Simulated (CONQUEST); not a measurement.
## AlAs: converge calculation

- system: AlAs (4 atoms in the cell)
- method: Kohn-Sham DFT of a periodic cell, PBE, PseudoDojo NC PBE, no spin polarisation (CONQUEST 1.3)

The structure derives from an entry of the Crystallography Open Database. It belongs to a series of runs on one base structure; here: grid_cutoff = 300.

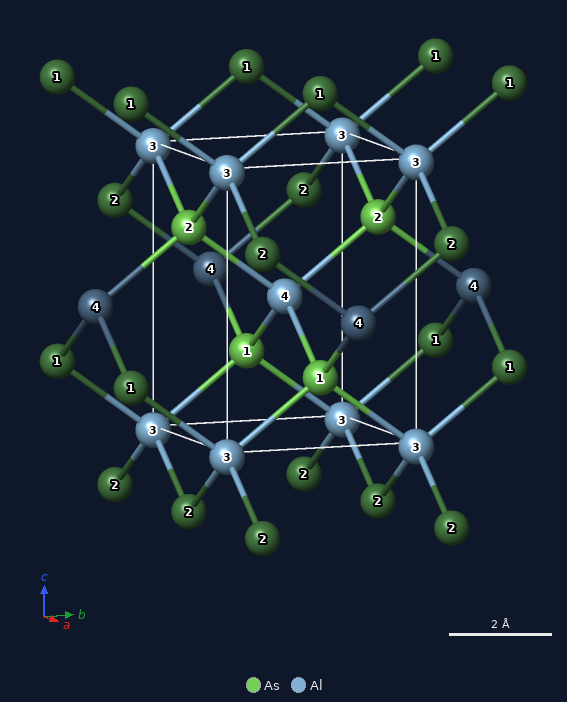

The structure (ball-and-stick view of the cell of the calculation, seen slightly off an axis; neighbours outside the cell are drawn fainter; atoms are numbered from 1 in the order of the input). Near neighbours in the crystal (not all of them lie inside the picture): As has 4 Al at 2.37 to 2.48 Å; Al has 4 As at 2.37 to 2.48 Å.

**Summary**

```json
{"quantity": "outcome", "value": "converged"}
{"quantity": "space group (tolerance 0.01 Å)", "value": "Cm (8)"}
{"quantity": "electrons treated", "value": "36"}
{"quantity": "free energy", "value": "−5899.6301 eV"}
{"quantity": "Fermi energy of the self-consistent step", "value": "−4.735 eV"}
{"quantity": "gap on the k-point mesh", "value": "1.23 eV"}
{"quantity": "pressure", "value": "3.39 GPa"}
{"quantity": "largest force (length of the vector)", "value": "0.917 eV/Å"}
{"quantity": "hardware", "value": "1 thread of AMD EPYC (Zen 3), 24 GiB of memory available, shared host"}
{"quantity": "wall time", "value": "2 min"}
{"quantity": "peak memory", "value": "2.4 GiB"}
```

**Input**
```
IO.Title AlAs
IO.Coordinates coords.dat
IO.FractionalAtomicCoords T
IO.Iprint 2
IO.Iprint_init 1
General.NumberOfSpecies 2
General.PseudopotentialType hamann
AtomMove.TypeOfRun static
AtomMove.FullStress T
Grid.GridCutoff 300
DM.SolutionMethod diagon
Diag.MPMesh T
Diag.GammaCentred T
Diag.MPMeshX 5
Diag.MPMeshY 5
Diag.MPMeshZ 4
Diag.kT 0.00183747
minE.SCTolerance 1e-6
SC.MaxIters 100
IO.AtomChargeOutput T
%block ChemicalSpeciesLabel
1 74.920 As
2 26.980 Al
%endblock
```

Launch command:
```bash
OMP_NUM_THREADS=1 Conquest
```

**Output**
```
Simulation cell dimensions:     7.5642 a0 x     7.5642 a0 x    10.6974 a0

      Atomic coordinates (a0)
         Atom         X         Y         Z  Species
            1    0.0522    3.7125    2.6392        1
            2    3.8343    7.4946    7.9878        1
            3    0.1728    7.4986   10.5642        2
            4    3.9549    3.7165    5.2155        2

         Monkhorst-Pack mesh:   5 x   5 x   4 gamma-centred
        This calculation includes non-local pseudopotentials,
         with a maximum core radius of      8.23709393

    Job title: AlAs
    Job to be run: static calculation

    Ground state search:
      Support functions represented with PAO basis
      1:1 PAO to SF mapping
      Non-spin-polarised electrons
      Solving for the K matrix using diagonalisation
      Using Fermi-Dirac smearing

    Integration grid size:     60 x   60 x   96

    Integration grid spacing:  0.126 a0 x 0.126 a0 x 0.111 a0

    Number of species:  2
    --------------------------------------------------------
    |   #  mass (au)  Charge (e)  SF Rad (a0)  NSF  Label  |
    --------------------------------------------------------
    |   1     74.920      15.000        7.186   18  As     |
    |   2     26.980       3.000        8.447   13  Al     |
    --------------------------------------------------------
          SCF tolerance:                 0.00000100
          SCF iterations:               100

    The functional used will be GGA PBE96

           radial cut-off to be used is taken to be max PAO cut-off radius for this species:    6.962356

           greatest ang. mom. for making density from PAOs:  2

           radial cut-off to be used is taken to be max PAO cut-off radius for this species:    8.237094

           greatest ang. mom. for making density from PAOs:  2
    Minimum blocs/proc is     5400. Maximum blocs/proc is     5400
    set_atom_dens: In set_atomic_density, electrons :      36.000000000000
 matrix_size & matrix_size_padH =           62          62

    Screened ion int: energy:    -165.209229875793 Ha

    new_SC_potl: Starting.  Tolerance:  0.10000E-05

    PulayMixSC: Starting Pulay mixing, A_up =  0.500 A_dn =  0.500
    PulayMixSC: Spin non-polarised calculation.
          Harris-Foulkes Energy            :      -216.818353331755930 Ha
          (TS=0 as O(N) or entropic contribution is negligible)
          DFT Total Energy                 :      -216.800226727499620 Ha
          Total number of electrons        :        36.000000000000881
    PulayMixSC: Pulay iteration     1 residual:              0.24670E-02
          Harris-Foulkes Energy            :      -216.808114550641903 Ha
          (TS=0 as O(N) or entropic contribution is negligible)
          DFT Total Energy                 :      -216.807262056044209 Ha
          Total number of electrons        :        36.000026119814542
    PulayMixSC: Pulay iteration     2 residual:              0.10268E-02
          Harris-Foulkes Energy            :      -216.807414746978282 Ha
          (TS=0 as O(N) or entropic contribution is negligible)
          DFT Total Energy                 :      -216.807402589612764 Ha
          Total number of electrons        :        36.000044974162392
    PulayMixSC: Pulay iteration     3 residual:              0.25797E-03
          Harris-Foulkes Energy            :      -216.807408439357573 Ha
          (TS=0 as O(N) or entropic contribution is negligible)
          DFT Total Energy                 :      -216.807408487538197 Ha
          Total number of electrons        :        36.000051543473873
    PulayMixSC: Pulay iteration     4 residual:              0.42299E-04
          Harris-Foulkes Energy            :      -216.807408636059961 Ha
          (TS=0 as O(N) or entropic contribution is negligible)
          DFT Total Energy                 :      -216.807408621273538 Ha
          Total number of electrons        :        36.000052278553262
    PulayMixSC: Pulay iteration     5 residual:              0.15904E-05
          Harris-Foulkes Energy            :      -216.807408630848499 Ha
          (TS=0 as O(N) or entropic contribution is negligible)
          DFT Total Energy                 :      -216.807408629027918 Ha
          Total number of electrons        :        36.000052247616175
    PulayMixSC: Pulay iteration     6 residual:              0.53594E-06
    PulayMixSC: Reached SCF tolerance of  0.53594E-06 after      6 iterations
      | Number of electrons      =        36.000052
      |* band energy as 2Tr[K.H] =       -35.535232653134649 Ha
      |  screened ion-ion energy =      -165.209229875793056 Ha
      |  Ha correction           =        -0.643615861521249 Ha
      |  XC correction           =       -15.419343013746783 Ha
      |* Harris-Foulkes energy   =      -216.807408630848499 Ha
      |* DFT total energy        =      -216.807408629027918 Ha
      |  estimated accuracy      =        -0.000000001820581 Ha

    force: Forces on atoms (Ha/a0)
    force:  Atom   X              Y              Z
    force:     1   0.0140173730   0.0003273946  -0.0110279661
    force:     2   0.0140173730   0.0003273946  -0.0110279661
    force:     3  -0.0140503706  -0.0003425716   0.0109779485
    force:     4  -0.0140503706  -0.0003425716   0.0109779485

    force: Maximum force :        0.01405037(Ha/a0) on atom         4 in x direction
    force: Force Residual:        0.01783614 Ha/a0
    force: Total stress:         -5.32790737     0.00232843     2.21093273 GPa
                             0.00232843    -1.68331613    -0.06219130
                             2.21093273    -0.06219130    -3.15888546
    force: Average pressure:      3.39003632 GPa

    force: Finished force
    get_E_and_F: Change in energy during last step of electronic optimisation:  0.52115E-08

    BIBLIOGRAPHY: Please consider citing the following references in the conquest.bib file

    CONQUEST:         Bowler2002pt, Miyazaki2004, Nakata2020
    Basis:            Bowler2019
    DM:               Bowler:2006xr
    Pseudopotentials: Hamann2013, Bowler2019
    XC functional:    Perdew1996
```

**File coords.dat**
```
    7.5641769610     0.0000000000     0.0000000000
    0.0000000000     7.5641769610     0.0000000000
    0.0000000000     0.0000000000    10.6973616463
4
  0.0069025000   0.4907955000   0.2467105000 1 T T T
  0.5069025000   0.9907955000   0.7467105000 1 T T T
  0.0228445000   0.9913285000   0.9875545000 2 T T T
  0.5228445000   0.4913285000   0.4875545000 2 T T T
```

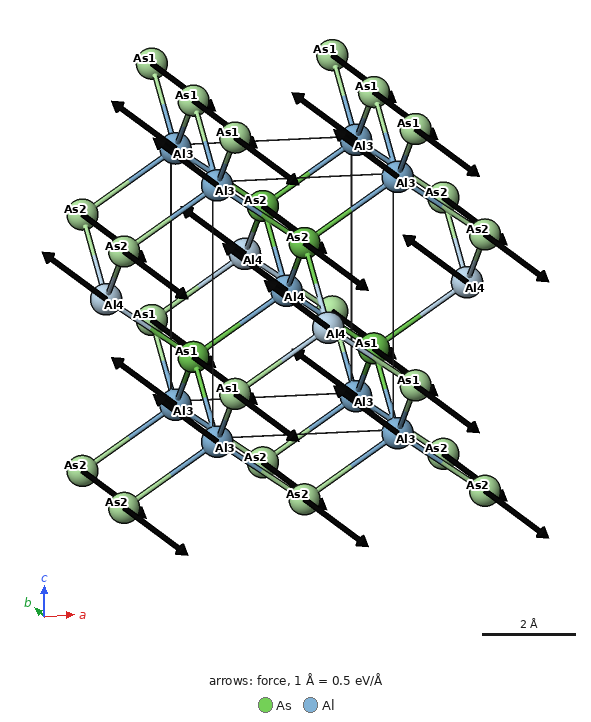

Forces on the atoms as black arrows (ball-and-stick view of the cell of the calculation, seen slightly off an axis; neighbours outside the cell are drawn fainter; atoms are numbered from 1 in the order of the input). The largest act on As1, As2 (0.92 eV/Å); Al3, Al4 (0.92 eV/Å). The geometry is not a stationary point of this energy.

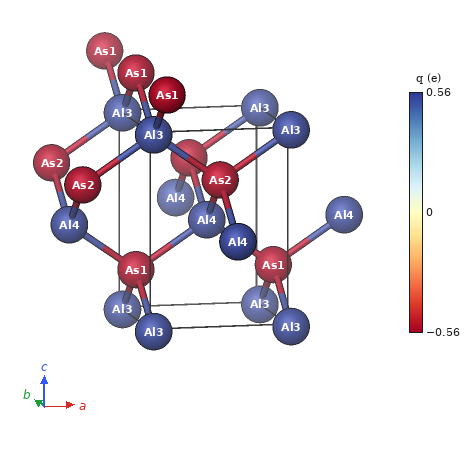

Mulliken charges, as the colour of each atom (ball-and-stick view of the cell of the calculation, seen slightly off an axis; bonded neighbours outside the cell are drawn too; atoms are numbered from 1 in the order of the input). By element: As −0.53 and Al +0.53 e.
